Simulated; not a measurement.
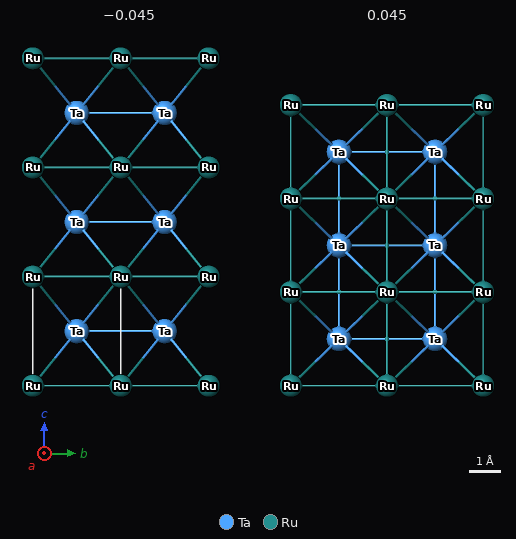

Crystalline TaRu (set up in P4/mmm), under biaxial strain in the a–b plane (c relaxed, atoms fixed by symmetry), with energies (extrapolated to zero smearing) counted from the relaxed crystal, which is the row at zero. The picture shows the first and the last member. The picture is a ball-and-stick view of the cell of the calculation, repeated 1 × 2 × 3 with one cell outlined, seen along the a axis.

Computed with an electronic-structure code: DFT PBEsol, scalar-relativistic, plane waves, PAW. Settings: plane-wave cutoff 420 eV; k-point mesh 14 × 14 × 12; occupations gaussian; smearing width 0.1 eV; no spin polarisation; force threshold 0.008 eV/Å.

```json
{"strain": "−0.045", "energy (meV/atom)": "76.42", "a (Å)": "2.887", "c (Å)": "3.583"}
{"strain": "−0.03", "energy (meV/atom)": "36.32", "a (Å)": "2.933", "c (Å)": "3.513"}
{"strain": "−0.015", "energy (meV/atom)": "9.31", "a (Å)": "2.978", "c (Å)": "3.442"}
{"strain": "0.0", "energy (meV/atom)": "0.00", "a (Å)": "3.023", "c (Å)": "3.387"}
{"strain": "0.015", "energy (meV/atom)": "?", "a (Å)": "?", "c (Å)": "?"}
{"strain": "0.03", "energy (meV/atom)": "29.37", "a (Å)": "3.114", "c (Å)": "3.247"}
{"strain": "0.045", "energy (meV/atom)": "33.35", "a (Å)": "3.160", "c (Å)": "3.072"}
```

Q: Estimate the missing row from the others, and compare with the calculation.

A: A parabola through three neighbouring rows (−0.015, 0.0, 0.03) gives, with Lagrange weights, (−0.3333)(9.31) + (1.0000)(0.00) + (0.3333)(29.37) = 6.69 meV/atom. The calculation gives 8.73 meV/atom (a = 3.069 Å, c = 3.334 Å). The estimate is 2.04 meV/atom too low. From the first member to the last: Ru–Ru 3.583 → 3.072 Å, Ta–Ta 3.583 → 3.072 Å, Ru–Ru 2.887 → 3.160 Å.

The whole series:

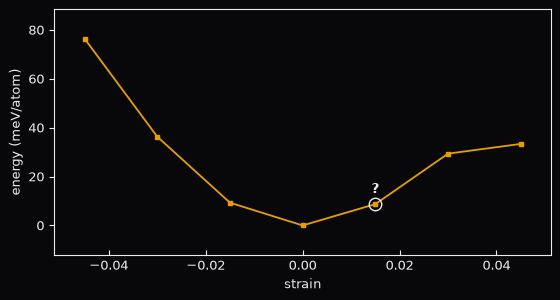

Wall-clock times with 2 atoms in the input, where recorded: PBEsol single point, 4.3 s; PBEsol cell relaxation (6 runs), 19 to 37 s each. They ran on one thread (processor not recorded). The times give a sense of scale, and aren't a controlled comparison. The program was a development build.
